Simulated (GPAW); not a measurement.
## Electronic structure of CuI in real space

Input

```
from ase.dft.bandgap import bandgap
from ase.io import read, write
from ase.units import Bohr, GPa
from gpaw import GPAW, PW
from gpaw.elf import elf_from_dft_calculation

atoms = read('CuI.xyz')

calc = GPAW(mode=PW(600),
            xc='RPBE',
            kpts={'size': (8, 8, 8), 'gamma': True},
            occupations={'name': 'methfessel-paxton', 'order': 0, 'width': 0.1},
            nbands=19,
            convergence={'density': 1e-05, 'energy': 1e-05},
            maxiter=150,
            txt='gpaw.txt')
atoms.calc = calc
energy = atoms.get_potential_energy()
forces = atoms.get_forces()
stress = atoms.get_stress()
calc.write('gs.gpw')
write('result.traj', atoms)
print(f'Energy: {energy:.6f} eV')
print('Forces (eV/A):')
print(forces.round(4))
print('Stress (GPa):', (stress / GPa).round(3))
print('Fermi level:', round(calc.get_fermi_level(), 4), 'eV')
print(f'Gap: {bandgap(calc)[0]:.4f} eV, direct: {bandgap(calc, direct=True)[0]:.4f} eV')

# fields on the real-space grid
write('density.cube', atoms, data=calc.get_pseudo_density() * Bohr**3)
write('potential.cube', atoms, data=calc.get_electrostatic_potential())
write('elf.cube', atoms, data=elf_from_dft_calculation(calc).data)
```

Command:

```sh
OMP_NUM_THREADS=1 python run.py
```

Below, planes, directions and counts refer to the conventional cell (a = 5.72 Å, b = 5.72 Å, c = 5.72 Å, α = 90.00°, β = 90.00°, γ = 90.00°).

Space group Fm-3m; a cell that goes back to a database of computed crystals (as listed there, or changed since), not necessarily the ambient phase; computed pressure about 3 GPa in this cell.

Method: Kohn-Sham DFT of a periodic cell, RPBE, GPAW PAW data sets (gpaw-data 1.2.1) (GPAW).

Core electrons are frozen (PAW), and the valence fields are smoothed inside the atomic spheres.

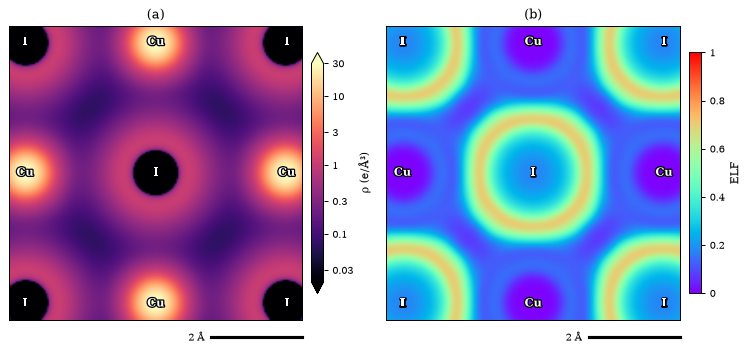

Figure 1. (a) valence pseudo-density; (b) electron localisation function on the (001) plane of the conventional cell.

What does the map show?

The section cuts through I and Cu sites.
Cu–I (2.86 Å): the density is about 0.27 e/Å³ at the midpoint, with its minimum of 0.23 e/Å³ about 1.3 Å from Cu; the ELF is about 0.45 at the midpoint and 0.10 at its lowest between the atoms.
Between the atoms the lowest density in this plane is 0.07 e/Å³.

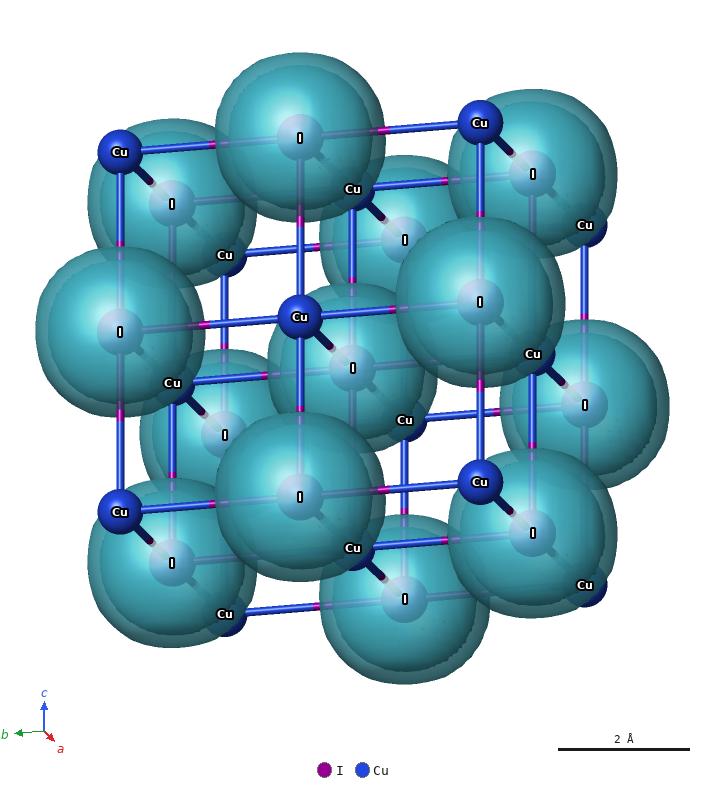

Figure 2. Isosurface of the electron localisation function at 0.65 (cyan), seen at an oblique angle. Only the valence region is drawn (cores and ρ < 0.01 e/Å³ removed). Sticks mark near contacts.

Describe the localisation domains.

The surface consists of four regions wrapped around I (the valence shell of each), counted in one cell of 8 atoms. Regions shared between cells count once.

Cost: the RPBE single point behind this (2 atoms in its input) needed 15 s on one thread of Intel Xeon Platinum 8488C (Sapphire Rapids). The host was shared with other jobs.
